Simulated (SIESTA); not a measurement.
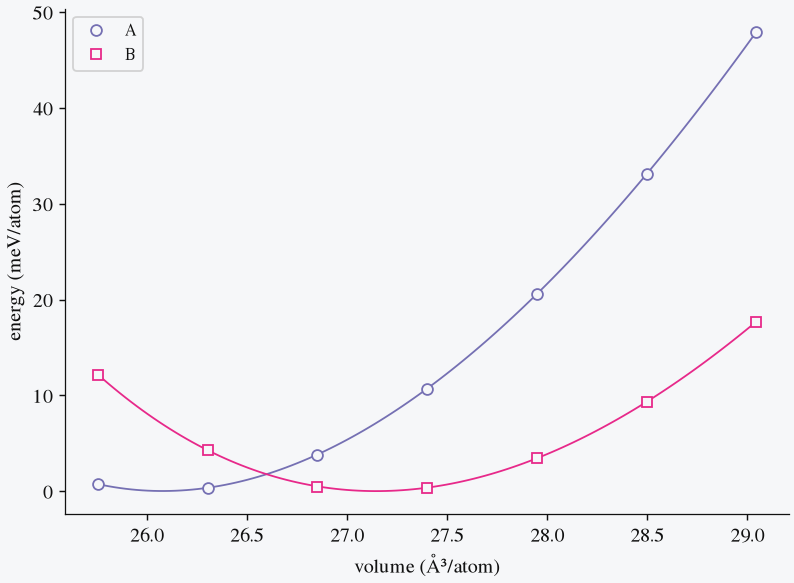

The figure compares two calculations of the energy against volume, each curve from its own zero. The first is for CuI, space group P4/nmm (No. 129).

The cell holds 4 atoms.

Computed with SIESTA 5.4.2: DFT in numerical atomic orbitals with pseudopotentials, no spin polarisation; energies at scaled volumes of the given cell, shape and fractions fixed, counted from the fit's minimum, third-order Birch-Murnaghan fit. Level: PBEsol.

k mesh 7×7×4; occupations Fermi–Dirac; smearing width 0.05 eV; potentials PseudoDojo 0.4 standard, converted to PSML, two zetas on semicore shells; program settings basis DZP, mesh cutoff 800 Ry.

In the second, the level changes from PBEsol to LDA.

**Which of A and B is the second calculation, and what did the change do?**

A. The equilibrium volume falls from 27.15 to 26.08 Å³/atom (−3.9 %) and the bulk modulus rises from 49.1 to 56.4 GPa (+15 %).

For both, limits of the calculation: mulliken charges of long orbitals; short basis over semicore shells; shape and atomic fractions are frozen while scaling, which makes layered, chain and framework solids too stiff.

V0 and the bulk modulus come from third-order Birch–Murnaghan fits.

Wall times with 4 atoms in the input: LDA single point (7 runs), 33 to 35 s each; PBEsol single point (7 runs), 42 to 46 s each; LDA equation of state, 4 min; PBEsol equation of state, 5.1 min. They ran on one thread of Arm Neoverse V2 or Intel Xeon 6975P-C (Granite Rapids). This isn't a like-for-like benchmark. The hosts were shared with other jobs.
